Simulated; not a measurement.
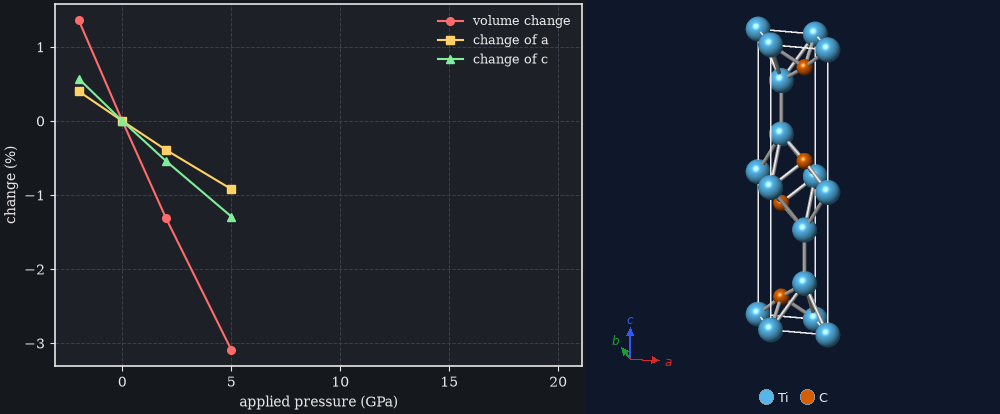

The plot gives the computed volume change, change of a and change of c against applied pressure for Ti₃C₂, space group P6_3/mmc (No. 194). The conventional cell is drawn beside the plot.

Structure:
```yaml
crystal:
  lattice:
    - [3.04210, 0.00000, 0.00000]
    - [-1.52100, 2.63450, 0.00000]
    - [0.00000, 0.00000, 14.98460]
  atoms:
    - { symbol: Ti, position: [0.33333, 0.66667, 0.84380] }
    - { symbol: Ti, position: [0.66667, 0.33333, 0.34380] }
    - { symbol: Ti, position: [0.66667, 0.33333, 0.15620] }
    - { symbol: Ti, position: [0.33333, 0.66667, 0.65620] }
    - { symbol: Ti, position: [0.00000, 0.00000, 0.00000] }
    - { symbol: Ti, position: [0.00000, 0.00000, 0.50000] }
    - { symbol: C, position: [0.66667, 0.33333, 0.91440] }
    - { symbol: C, position: [0.33333, 0.66667, 0.41440] }
    - { symbol: C, position: [0.66667, 0.33333, 0.58560] }
    - { symbol: C, position: [0.33333, 0.66667, 0.08560] }
```

How it was computed, with an electronic-structure code: volume, enthalpy and cell of a crystal along a series of hydrostatic pressures at zero temperature, keeping its symmetry; changes are against the given cell; the k mesh follows the cell and the gap; plane waves with PAW datasets, Γ-centred k mesh. Level: PBEsol, no spin polarisation.

wave cutoff 420 eV; occupations Gaussian; k mesh at zero pressure 12×12×4; smearing width at zero pressure 0.1 eV.

The change of b equals the change of a.

The points at applied pressure 10 GPa and 20 GPa are left out of the plot. What values does the calculation give there?

| applied pressure (GPa) | volume change (%) | change of a (%) | change of c (%) |
| --- | --- | --- | --- |
| 10 | −5.75 | −1.75 | −2.36 |
| 20 | −10.28 | −3.22 | −4.21 |

Timing: 6 timed runs behind this (inputs of 10 atoms) took 49 to 75 s of wall time each (median 53 s), on 2 threads of Arm Neoverse V2 or Intel Xeon Platinum 8375C (Ice Lake). Of these: PBEsol cell relaxation, 75 s. Launch command of the longest: `dft run input.yaml --threads 2 --pin off --max-ram 7168MiB --backend cpu --events-out ev --progress --plain --runs-dir out`. The hosts were shared, and the program was a development build.
